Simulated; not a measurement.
# Geometry relaxation of LiAl₆As₆ (charge +1)

- system: LiAl₆As₆ (defect cell, 13 atoms in the cell, total charge +1)
- method: DFT, PBE, plane waves, PAW

The structure derives from a Materials Project entry.

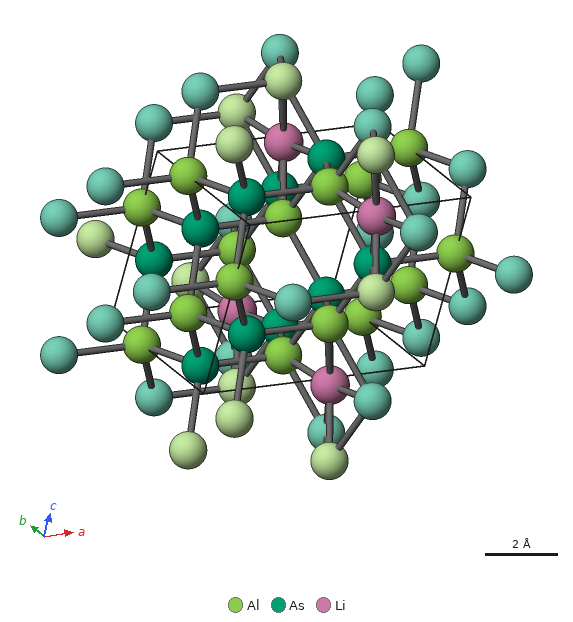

**Figure 1.** The starting structure (ball-and-stick view of the cell of the calculation, seen slightly off an axis; neighbours outside the cell are drawn fainter). An atom can appear more than once, as a periodic image.

**Input**
```yaml
crystal:
  lattice:
    - [0.0, 0.0, -6.6411715134]
    - [0.0, -7.0003498325, 0.0]
    - [-6.0624807904, 3.5001749163, 0.0]
  atoms:
    - { symbol: Al, position: [0.9993048796, 0.3333333333, 0.3333333333] }
    - { symbol: Al, position: [0.9993048796, 0.0, 0.6666666667] }
    - { symbol: Al, position: [0.9993048796, 0.6666666667, 1.0] }
    - { symbol: Al, position: [0.4993048796, 0.3333333333, 0.0] }
    - { symbol: Al, position: [0.4993048796, 0.0, 0.3333333333] }
    - { symbol: Al, position: [0.4993048796, 0.6666666667, 0.6666666667] }
    - { symbol: As, position: [0.6246951204, 0.3333333333, 0.3333333333] }
    - { symbol: As, position: [0.6246951204, 0.0, 0.6666666667] }
    - { symbol: As, position: [0.6246951204, 0.6666666667, 1.0] }
    - { symbol: As, position: [0.1246951204, 0.3333333333, 0.0] }
    - { symbol: As, position: [0.1246951204, 0.0, 0.3333333333] }
    - { symbol: As, position: [0.1246951204, 0.6666666667, 0.6666666667] }
    - { symbol: Li, position: [0.5682816524, -0.0239581914, -0.030693537] }
total_charge: 1
basis:
  ecutwfc: 420
  xc_grid: 2
kpoints:
  mp_grid: { grid: [2, 3, 3], shift: [0.5, 0.0, 0.0] }
hamiltonian:
  xc: pbe
scf:
  max_iter: 50
output:
  forces: true
  eigenvalues: true
relax:
  adjacent_minimum: "off"
  f_tol: 0.02
  max_steps: 60
```

Machine: 4 threads of Intel Xeon @ 2.50GHz (Skylake/Cascade Lake), 12 GiB of memory available, shared host.

Launched with:
```bash
dft run input.yaml --threads 4 --pin off --max-ram 10240MiB --backend cpu --events-out ev --progress --plain --runs-dir out
```

**What the program printed**
```
Error: YAML parse error: `scf.occupations.method` is required: fixed only where the cell keeps a band gap throughout the run, explicit beside scf.occupations.values (under evaluate: without them), else a smearing such as fermi_dirac (scf.occupations.width is optional; its entry in the input reference gives the default)
```

**What the run reported**

- outcome: refused by the program

**Diagnosis**

This input holds a deliberate fault: no occupation method (`scf.occupations`). The program refused the input: “YAML parse error: `scf.occupations.method` is required: fixed only where the cell keeps a band gap throughout the run, explicit beside scf.occupations.values (under evaluate: without them), else a smearing such as fermi_dirac (scf.occupations.width is optional; its entry in the input reference gives the default)”
